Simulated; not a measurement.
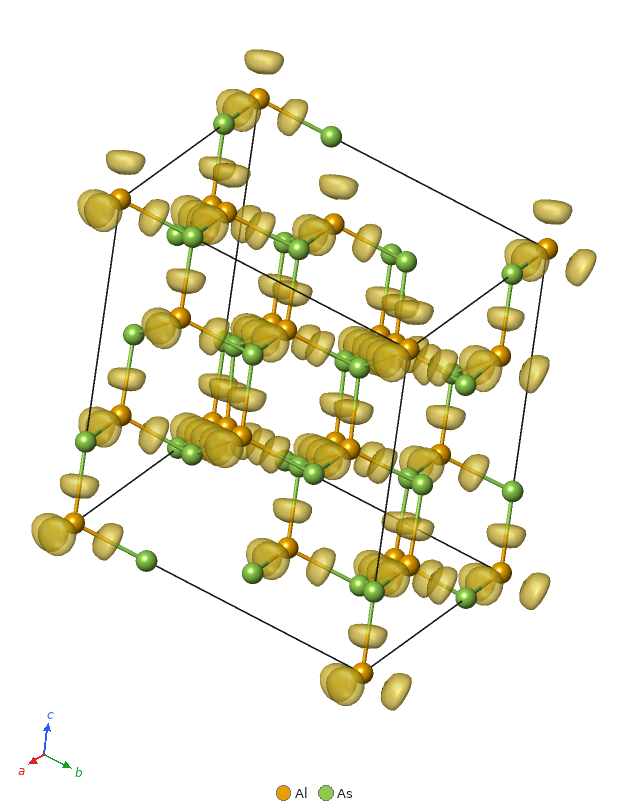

Al$_{15}$As$_{16}$ (cell with a defect). Isosurface of the electron localisation function at 0.8 (yellow), seen slightly off an axis. Core shells and regions of very low density are left out. Sticks mark near contacts.

Spin-polarised.

Theory: DFT PBE, scalar-relativistic, plane waves, PAW.

In a PAW calculation such maps are meaningful between the atoms, not at the nuclei.

Input file:

```
crystal:
  lattice:
    - [-5.7279123196, 5.7279123196, 5.7279123196]
    - [5.7279123196, -5.7279123196, 5.7279123196]
    - [5.7279123196, 5.7279123196, -5.7279123196]
  atoms:
    - { symbol: Al, position: [0.5, 0.25, 0.25] }
    - { symbol: Al, position: [0.5, 0.5, 0.0] }
    - { symbol: Al, position: [0.75, 0.75, 0.5] }
    - { symbol: Al, position: [0.5, 0.75, 0.75] }
    - { symbol: Al, position: [0.75, 0.0, 0.25] }
    - { symbol: Al, position: [0.75, 0.25, 0.0] }
    - { symbol: Al, position: [0.0, 0.5, 0.5] }
    - { symbol: Al, position: [0.75, 0.5, 0.75] }
    - { symbol: Al, position: [0.0, 0.75, 0.25] }
    - { symbol: Al, position: [0.0, 0.0, 0.0] }
    - { symbol: Al, position: [0.25, 0.25, 0.5] }
    - { symbol: Al, position: [0.0, 0.25, 0.75] }
    - { symbol: Al, position: [0.25, 0.5, 0.25] }
    - { symbol: Al, position: [0.25, 0.75, 0.0] }
    - { symbol: Al, position: [0.25, 0.0, 0.75] }
    - { symbol: As, position: [0.75, 1.0, 0.5], spin: 0.25 }
    - { symbol: As, position: [0.75, 0.25, 0.25] }
    - { symbol: As, position: [0.75, 0.5, 0.0] }
    - { symbol: As, position: [1.0, 0.75, 0.5] }
    - { symbol: As, position: [0.75, 0.75, 0.75] }
    - { symbol: As, position: [1.0, 1.0, 0.25] }
    - { symbol: As, position: [0.0, 0.25, 0.0] }
    - { symbol: As, position: [0.25, 0.5, 0.5] }
    - { symbol: As, position: [0.0, 0.5, 0.75] }
    - { symbol: As, position: [0.25, 0.75, 0.25], spin: 0.25 }
    - { symbol: As, position: [0.25, 0.0, 0.0] }
    - { symbol: As, position: [0.5, 0.25, 0.5], spin: 0.25 }
    - { symbol: As, position: [0.25, 0.25, 0.75] }
    - { symbol: As, position: [0.5, 0.5, 0.25] }
    - { symbol: As, position: [0.5, 0.75, 0.0] }
    - { symbol: As, position: [0.5, 0.0, 0.75], spin: 0.25 }
  host:
    lattice:
      - [0.0, 2.8639561598, 2.8639561598]
      - [2.8639561598, 0.0, 2.8639561598]
      - [2.8639561598, 2.8639561598, 0.0]
    atoms:
      - { symbol: Al, position: [0.0, 0.0, 0.0] }
      - { symbol: As, position: [0.75, 0.75, 0.75] }
basis:
  ecutwfc: 420
  xc_grid: 2
kpoints:
  mp_grid: { grid: [2, 2, 2], shift: [0.0, 0.0, 0.0] }
hamiltonian:
  xc: pbe
scf:
  occupations: { method: gaussian, width: 0.01 }
output:
  forces: true
  stress: false
  eigenvalues: true
  populations: true
  charged_corrections:
    defect_position: [0.5, 0.0, 0.5]
    epsilon: [[11.5641, 0.0, 0.0], [0.0, 11.5641, 0.0], [0.0, 0.0, 11.5641]]
  write_density: true
  write_potential: true
  elf: true
  volumetric_format: npy
magnetization:
  spin_polarized: true
relax:
  adjacent_minimum: "off"
  f_tol: 0.025
  max_steps: 45
```

Run with:

```sh
dft run input.yaml --threads 4 --pin off --max-ram 10240MiB --backend cpu --events-out ev --progress --plain --runs-dir out
```

The fields are those of the run's last geometry, not of the input's.

Q: What do the ELF domains correspond to?

A: The surface consists of 60 regions between bonded Al–As atoms, counted in one cell of 31 atoms. Any copies at cell faces, edges or corners count once.

Values along some short contacts:
Al–As (2.48 Å): the ELF peaks at about 0.90 between the atoms.

Cost: a run of the PBE relaxation behind this (31 atoms in its input) took 2.1 min of wall time on 4 threads of Arm Neoverse N1, with a peak memory of 2.7 GiB. The machine was shared with other jobs. The program was a development build.
